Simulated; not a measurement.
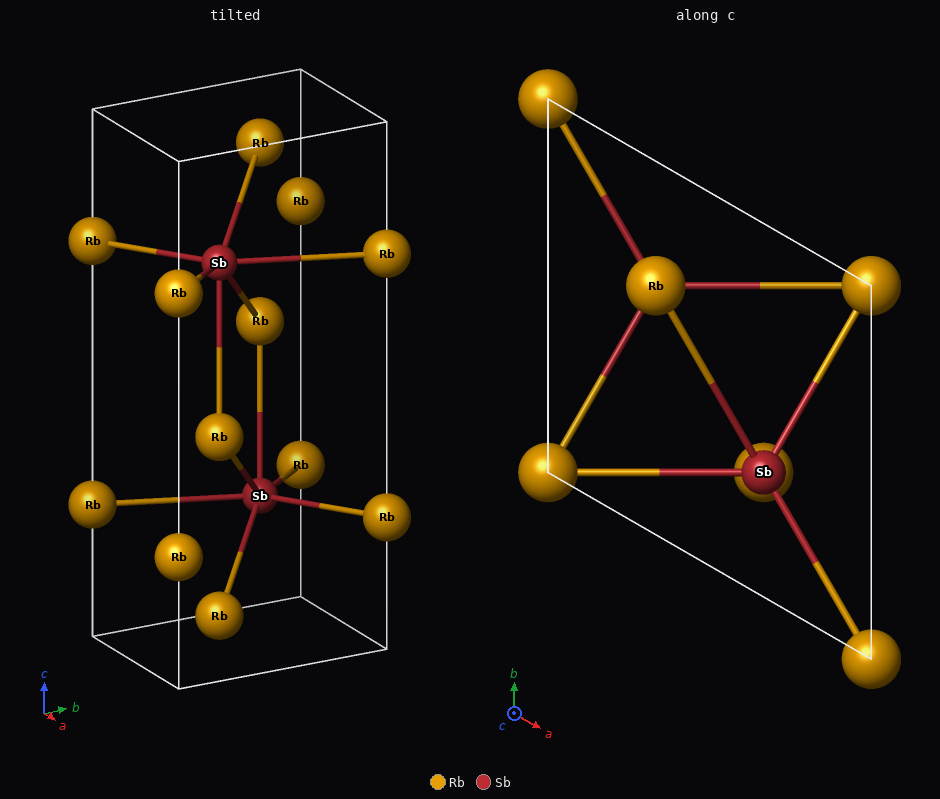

This ball-and-stick model is shown slightly off an axis and along the c axis. The conventional unit cell is outlined; an atom on or near a face, edge or corner is repeated at each equivalent position.

Rb₃Sb, space group P6_3/mmc (No. 194), a = 6.421 Å, b = 6.421 Å, c = 11.376 Å, α = 90.00°, β = 90.00°, γ = 120.00°. Provenance: a structure listed in the Materials Project. Earlier steps of the study may have refined or changed the cell and positions. It went into a calculation with the program.

This one geometry was computed with an electronic-structure code (DFT, plane waves, PAW) at four levels of theory: PBE, r2SCAN, PBE with spin-orbit coupling and LDA.

Q: How does the band gap change with the level of theory?

A: LDA: a metal; PBE with spin-orbit coupling: a gap of 0.05 eV, indirect; PBE: a gap of 0.08 eV, indirect; r2SCAN: a gap of 0.41 eV, indirect.

Q: Collect the results in a table.

A:
| level | cutoff (eV) | k-mesh of the run's cell | gap (eV) | pressure (GPa) |
| --- | --- | --- | --- | --- |
| PBE | 420 | 6×6×4 | 0.08 | 0.0 |
| r2SCAN | 500 | 6×6×4 | 0.41 | -0.3 |
| PBE with spin-orbit coupling | 420 | 6×6×4 | 0.05 | 0.0 |
| LDA | 420 | 6×6×4 | metal | -1.3 |

Gaps are taken on the k-mesh or band path of each run.

Wall times with 8 atoms in the input: LDA single point, 1.8 min; PBE single point, 2 min; r2SCAN single point, 3.4 min; PBE single point with spin-orbit coupling, 11 min. They ran on 2 threads of Arm Neoverse V1. The times give a sense of scale, and aren't a controlled comparison. The hosts were shared, so the times are rough. The program was a development build.
